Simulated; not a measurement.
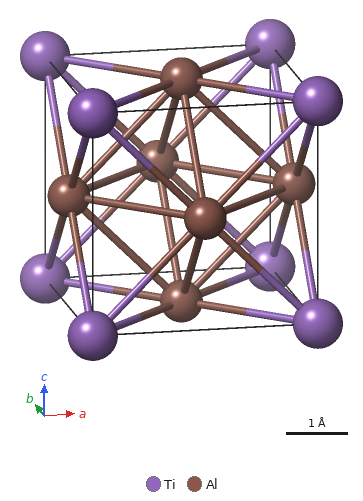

Phonons of solid TiAl₃ relaxed at 15 GPa, space group Pm-3m (No. 221), at the zone centre. Style: ball-and-stick. Shown: the cell of the calculation, slightly off an axis.

All numbers below come from DFT PBEsol, scalar-relativistic, plane waves, PAW. Set-up: plane-wave cutoff 420 eV; k-point mesh 12 × 12 × 12; occupations fermi dirac; smearing width 0.15 eV; target pressure 15 GPa; no spin polarisation.

The frequencies depend somewhat on the k-mesh and the smearing.

### List the optical modes.

The calculation's cell holds 4 atoms, so there are 9 optical modes, in 3 levels. The optical modes span 2T₁u + T₂u. No level is unstable.

```csv
level,symmetry,frequency (cm⁻¹),activity
1,T₁u,307,infrared-active
2,T₂u,328,silent
3,T₁u,420,infrared-active
```

In this calculation the crystal has no gap, so free carriers would screen its infrared response.

The displacement patterns (one member of each degenerate set):

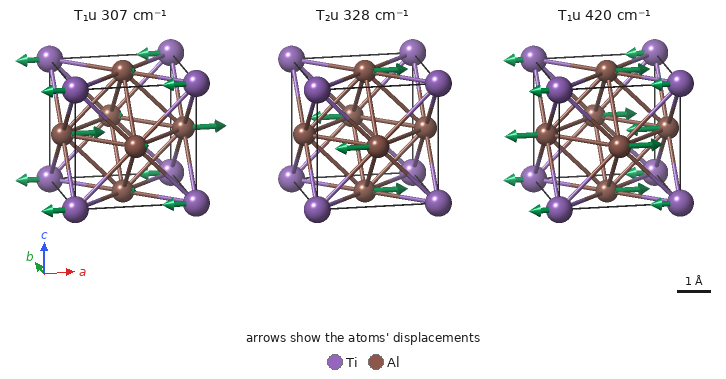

Run time: the PBEsol phonon run behind this took 3.8 min (wall time) on one thread of AMD EPYC 7571, with a peak memory of 1.3 GiB. Command: `dft run input.yaml --threads 1 --pin off --max-ram 3072MiB --backend cpu --events-out ev --progress --plain --runs-dir out`. The host was shared, so the time is rough. The program was a development build.
